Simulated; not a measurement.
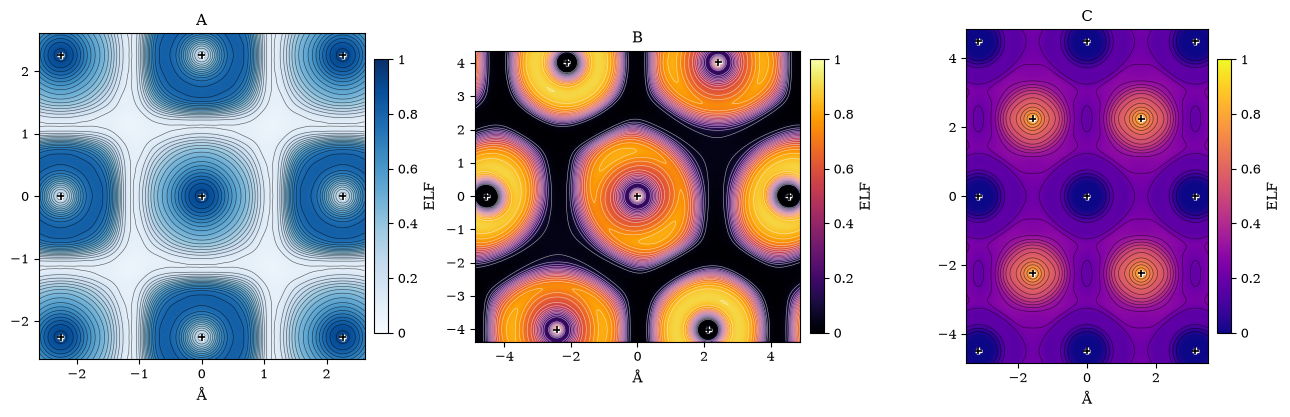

The ELF of 3 systems, each on a plane through atoms (crosses mark nuclei in the plane).

Computed with DFT r2SCAN, scalar-relativistic, plane waves, PAW.

System 1: ZnAu, the (101̄) plane of the conventional cell. Space group P4/mmm; a structure from a database of computed crystals, not necessarily the ambient phase; changed on purpose from its base cell (strain along c alone, the other axes held, atoms relaxed: +1.5 %); computed without spin polarisation.

System 2: CsPbI2Br, the (111) plane of the conventional cell. Space group P4/mmm; a structure from a database of computed crystals, not necessarily the ambient phase; changed on purpose from its base cell (functional r2SCAN, strained and moved within the space group).

```
CELL_PARAMETERS angstrom
6.64070 0.00000 0.00000
0.00000 6.64070 0.00000
0.00000 0.00000 6.21043
ATOMIC_POSITIONS crystal
Cs 0.50000 0.50000 0.50000
Pb 0.00000 0.00000 0.00000
I 0.00000 0.50000 0.00000
I 0.50000 0.00000 0.00000
Br 0.00000 0.00000 0.50000
```

System 3: CdO, the (001) plane of the conventional cell. Space group Fm-3m; a structure from a database of computed crystals, not necessarily the ambient phase; changed on purpose from its base cell (equal strain along all axes, cell held, atoms relaxed: -4.0 %); computed pressure about 24 GPa in this cell.

```cif
data_structure
_symmetry_space_group_name_H-M 'P 1'
_symmetry_Int_Tables_number 1
_cell_length_a 4.5178
_cell_length_b 4.5178
_cell_length_c 4.5178
_cell_angle_alpha 90.000
_cell_angle_beta 90.000
_cell_angle_gamma 90.000
_cell_volume 92.21
loop_
_atom_site_label
_atom_site_type_symbol
_atom_site_fract_x
_atom_site_fract_y
_atom_site_fract_z
_atom_site_occupancy
Cd1 Cd 0.00000 0.00000 0.00000 1
Cd2 Cd 0.50000 0.50000 0.00000 1
Cd3 Cd 0.50000 0.00000 0.50000 1
Cd4 Cd 0.00000 0.50000 0.50000 1
O1 O 0.50000 0.00000 0.00000 1
O2 O 0.00000 0.50000 0.00000 1
O3 O 0.00000 0.00000 0.50000 1
O4 O 0.50000 0.50000 0.50000 1
```

> Match each panel to its system.

Panel A is system 3, CdO: the plane holds Cd and O. Cd–O (2.26 Å): the ELF peaks at about 0.80 in the valence shell of O, 0.6 Å from its nucleus, and drops to about 0.10 between the two atoms; no localised pair shows between them. Panel B is system 2, CsPbI2Br: the plane holds Cs, I and Br. Cs–I (4.55 Å): the ELF peaks at about 0.80 in the valence shell of I, 1.4 Å from its nucleus, and drops to about 0 between the two atoms (a largely ionic contact). Panel C is system 1, ZnAu: the plane holds Zn and Au. Zn–Au (2.74 Å): the ELF is about 0.30 at the midpoint (no shared electron pair shows on this line).

Run times: 3 timed runs behind this (r2SCAN single point; inputs of 2 to 5 atoms) needed 72 s to 1.7 min of wall time each, on one thread of Arm Neoverse N1 (where recorded). Launch command: `dft run input.yaml --threads 1 --pin off --max-ram 1331MiB --backend cpu --events-out ev --progress --plain --runs-dir out`. Some hosts were shared with other jobs. The program was a development build.
